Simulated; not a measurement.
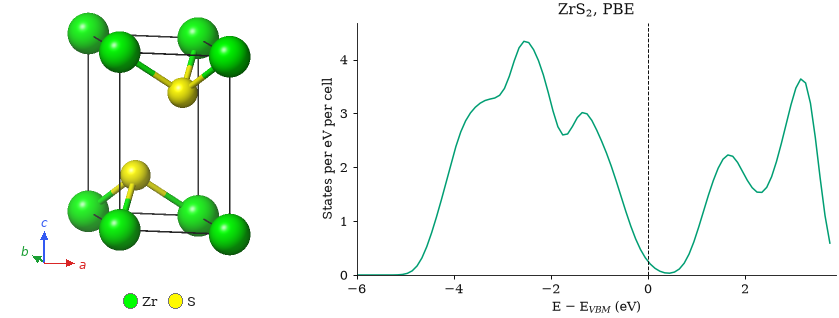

Density of states of CdI2-type ZrS2, space group P-3m1 (No. 164), 3 atoms in the cell, relaxed with r2SCAN+rVV10 (a = 3.674 Å, c = 5.857 Å (hexagonal axes)), beside the structure. Level of theory: PBE, built-in PAW set, no spin polarisation, no spin-orbit coupling, 12×12×4 k mesh, 420 eV cutoff. Energies are counted from the top of the valence band. The DOS curve is built from the levels of the k mesh with Gaussians 0.55 eV wide, which also blur the band edges; ripples of that width can come from the mesh.

There is a gap; over the k points computed it is 0.88 eV (indirect; the smallest direct gap on the k mesh is 1.50 eV). Within the window shown, the tallest peak of the filled states lies 2.6 eV under the valence-band top, at about 4.3 states per eV and cell.

LDA, GGA and most meta-GGA functionals understate gaps.

Timing: the PBE band structure behind this (3 atoms in its input) took 3.3 s of wall time on 2 threads of Intel Xeon Platinum 8259CL (Skylake/Cascade Lake). The host was shared with other jobs. The program was a development build.
